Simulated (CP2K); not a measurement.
System: rocksalt MgO, space group Fm-3m, 2 atoms in the primitive cell. The cell is scaled uniformly. Computed with CP2K 2026.2: PBEsol, POTENTIAL_UZH Mg GTH-PBE-q10, O GTH-PBE-q6; TZVP-MOLOPT-PBE-GTH basis, no spin polarisation, no spin-orbit coupling, 11×11×11 k mesh.

At 9.22 Å³/atom the lowest conduction level lies 4.68 eV (Γ) above the valence top at Γ.

> How does this level move from 8.67 Å³/atom to 9.77 Å³/atom?

Γ falls by 1.17 eV. A straight line against ln V has a slope of −9.7 eV at Γ.

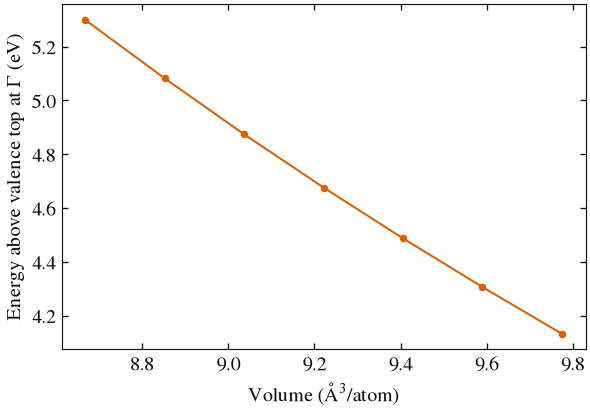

Lowest conduction level at Γ, counted from the valence-band top at Γ.

| volume | Γ (eV) |
| --- | --- |
| 8.67 Å³/atom | 5.30 |
| 8.85 Å³/atom | 5.08 |
| 9.04 Å³/atom | 4.87 |
| 9.22 Å³/atom | 4.68 |
| 9.41 Å³/atom | 4.49 |
| 9.59 Å³/atom | 4.31 |
| 9.77 Å³/atom | 4.13 |

The potentials were made for another functional. The basis of atomic orbitals isn't converged, which shifts gaps and empty levels. LDA, GGA and most meta-GGA functionals understate gaps. The cell is a database's computed one.

Wall time of the runs with 2 atoms in the input: PBEsol band structure, 35 s; PBEsol single point (6 runs), 44 to 58 s each. They ran on one thread of Arm Neoverse V1. Each time covers all that its run computed. The hosts were shared with other jobs, which can slow a run.
